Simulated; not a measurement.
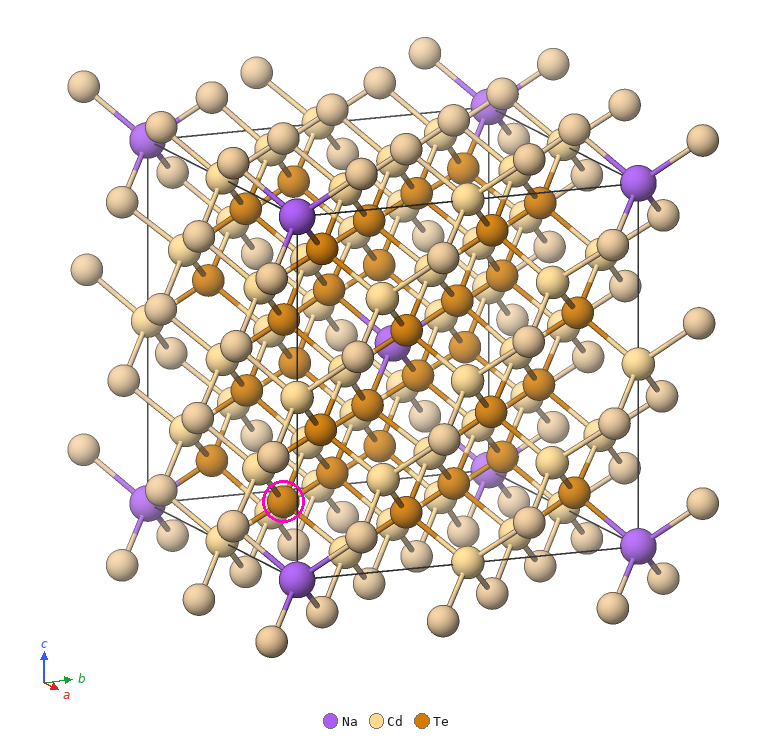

Ball-and-stick representation of a periodic structure, projected slightly off an axis. The drawn cell (a repeat of the simulation cell) is drawn as a box. Every bond is drawn to its end, so some atoms lie outside the box, in fainter colours.

The cell measures a = 13.24 Å, b = 13.24 Å, c = 13.24 Å, α = 90.00°, β = 90.00°, γ = 90.00°.

Bonding distances used: Cd–Te up to 3.60 Å, Na–Te up to 3.79 Å (cut-off distances).

The composition is NaCd$_{15}$Te$_{16}$.

What surrounds each Cd atom?

Answer. Each Cd has four Te in a tetrahedral arrangement at about 2.8 to 2.9 Å.

Name the atom inside the ring and give its neighbours.

Answer. It is a tellurium atom, bonded to four Cd in a tetrahedral arrangement at about 2.9 Å.

Which atoms are bonded to Na?

Answer. Each Na has four Te in a tetrahedral arrangement at about 3.0 Å.

What kind of network do the bonds form?

Answer. The bonds build a three-dimensional framework.

It derives from a structure listed in the Materials Project, repeated into a supercell with a point defect put in. The atoms were relaxed in a fixed cell with DFT PBE, scalar-relativistic, plane waves, PAW.

Timing: the PBE relaxation behind this (32 atoms in its input) needed 20 min (wall time) on 4 threads of Intel Xeon at 2.7 GHz, with a peak memory of 7.1 GiB. Command: `dft run input.yaml --threads 4 --pin off --max-ram 8192MiB --backend cpu --events-out ev --progress --plain --runs-dir out`. The host was shared with other jobs. The program was a development build.
